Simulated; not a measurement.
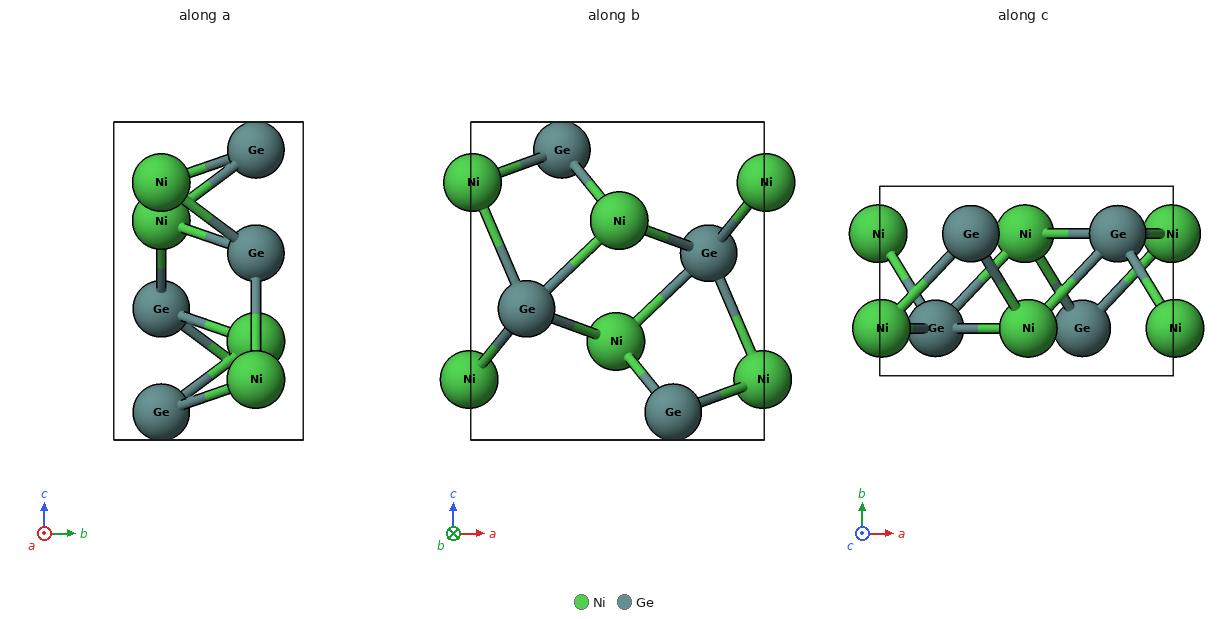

Structure drawing (ball-and-stick), viewed along the a axis, along the b axis and along the c axis. The wireframe shows the conventional unit cell.

Unit-cell dimensions: a = 5.40 Å, b = 3.48 Å, c = 5.85 Å, α = 90.00°, β = 90.00°, γ = 90.00°.

Formula?

Answer. NiGe. The cell holds 4 Ni, 4 Ge, counting shared atoms by their share.

Identify the space group.

Answer. Pnma (No. 62), with Ni on 4c and Ge on 4c.

How do the bonded atoms link up through the crystal?

Answer. The bonds build a three-dimensional framework.

It goes back to a structure as deposited in the Crystallography Open Database. The final geometry of a relaxation with DFT PBE, scalar-relativistic, plane waves, PAW is shown.

Timing: a run of the PBE cell relaxation behind this (8 atoms in its input) took 3.5 min (wall time) on 2 threads of Arm Neoverse V1, with a peak memory of 0.95 GiB. The host was shared, so the time is rough. The program was a development build.
